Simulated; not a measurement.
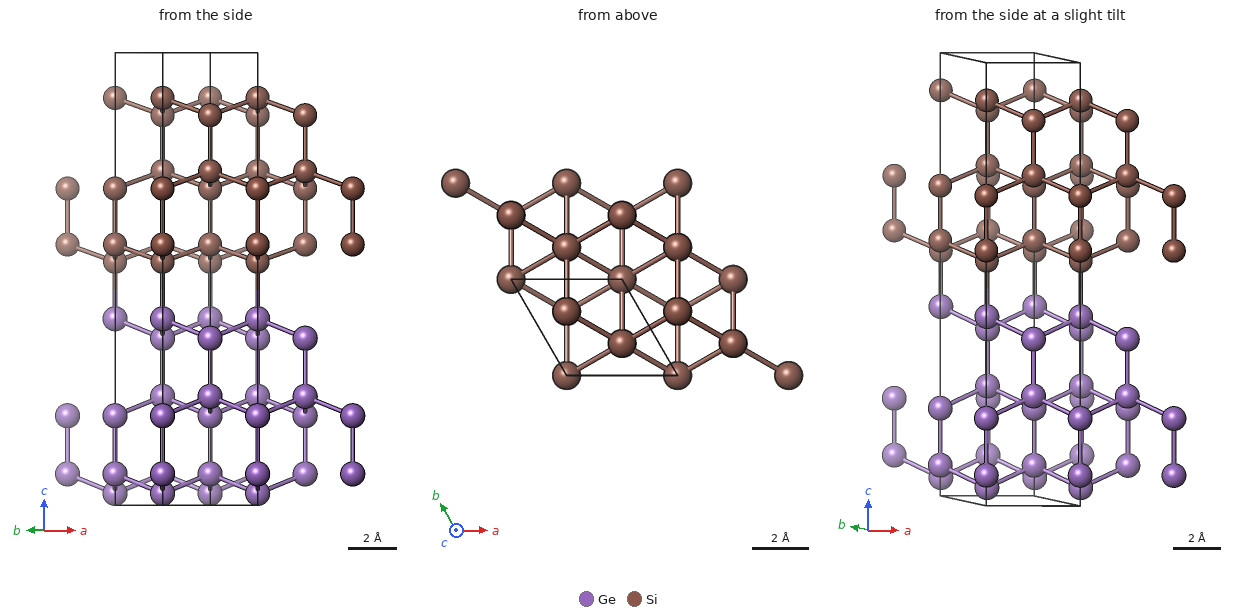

A ball-and-stick picture of a periodic stack of two materials, seen from the side, from above and from the side at a slight tilt; the box is the simulation cell in a reduced setting, and 2×2 cells are drawn in the plane (a layer on the cell's face shows at both ends).

### What does the stack consist of?

Ge (1 1 1) (Fd-3m, 6 atoms) and Si (1 1 1) (Fd-3m, 6 atoms).

### Give the in-plane cell and the period of the stack.

The in-plane vectors are 4.01 and 4.01 Å long, those of Ge, to which Si is strained; the stack repeats after 19.1 Å.

The atoms and the stacking vector were relaxed with DFT r2SCAN, scalar-relativistic, plane waves, PAW, the in-plane cell held. The two parents, named as they started, are listed structures, not always the stable forms, and thin layers can change their stacking on relaxation.

The r2SCAN cell relaxation behind this (12 atoms in its input) took 83 s on 2 threads of AMD EPYC 9R45 (Zen 5), with a peak memory of 1.7 GiB. The host was shared, so the time is rough. The program was a development build.
